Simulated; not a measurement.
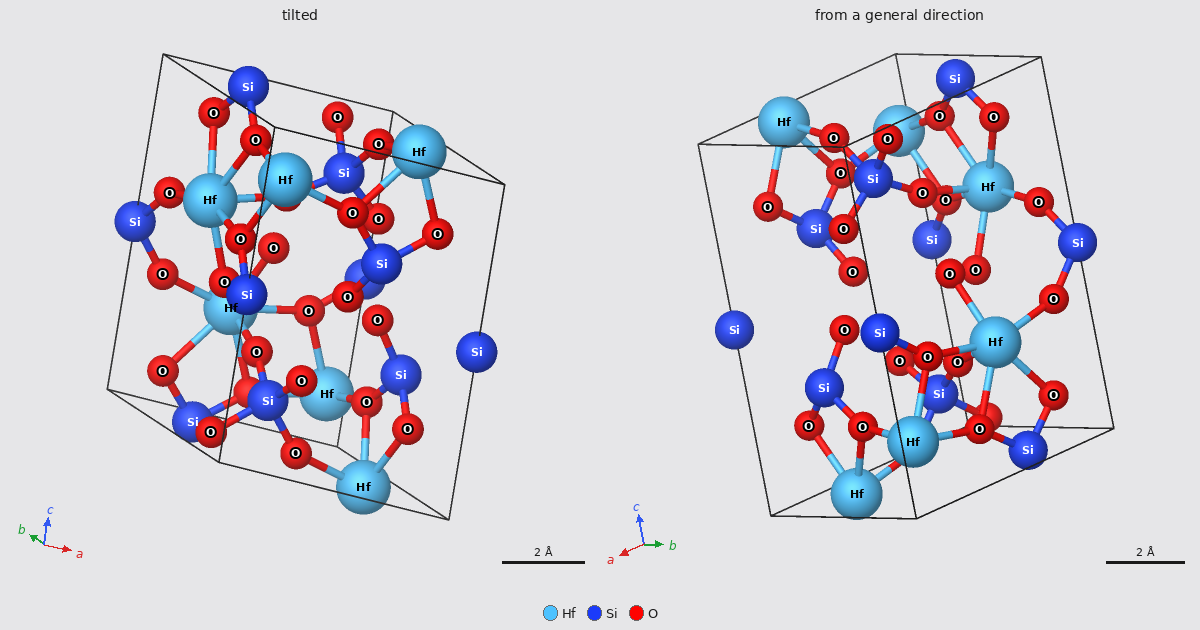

A ball-and-stick rendering, viewed slightly off an axis and from a general direction. Thin lines show the supercell, with boundary atoms drawn in all their periodic places. The host is HfSiO4, in a cell of 36 sites, and the cell carries a charge of -1.

> Identify the point defect.

A hafnium vacancy. Around the empty site lie eight O at about 2.2 to 2.5 Å.

Run with DFT PBE, scalar-relativistic, plane waves, PAW and these settings: a cutoff energy of 420 eV, a 2×2×2 mesh of k-points, Gaussian smearing of 0.02 eV, collinear spins.

> Does the defect carry a magnetic moment?

Yes, a net moment of 3.0 μB per cell in this solution.

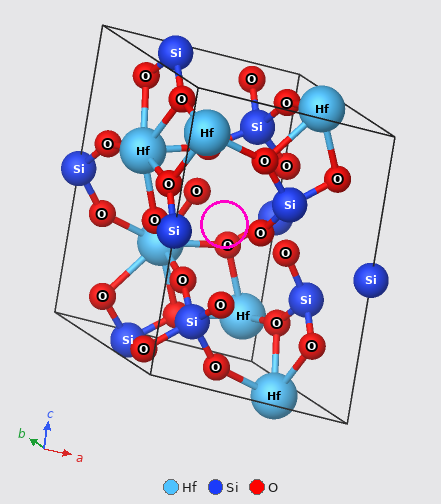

The same cell with a ring at the defect's site.

The atoms were relaxed in the host's cell with DFT PBE, scalar-relativistic, plane waves, PAW.

The PBE relaxation behind this (35 atoms in its input) took 72 s of wall time on 8 threads of Arm Neoverse V2, with a peak memory of 2.9 GiB. The machine was shared, and the program was a development build.
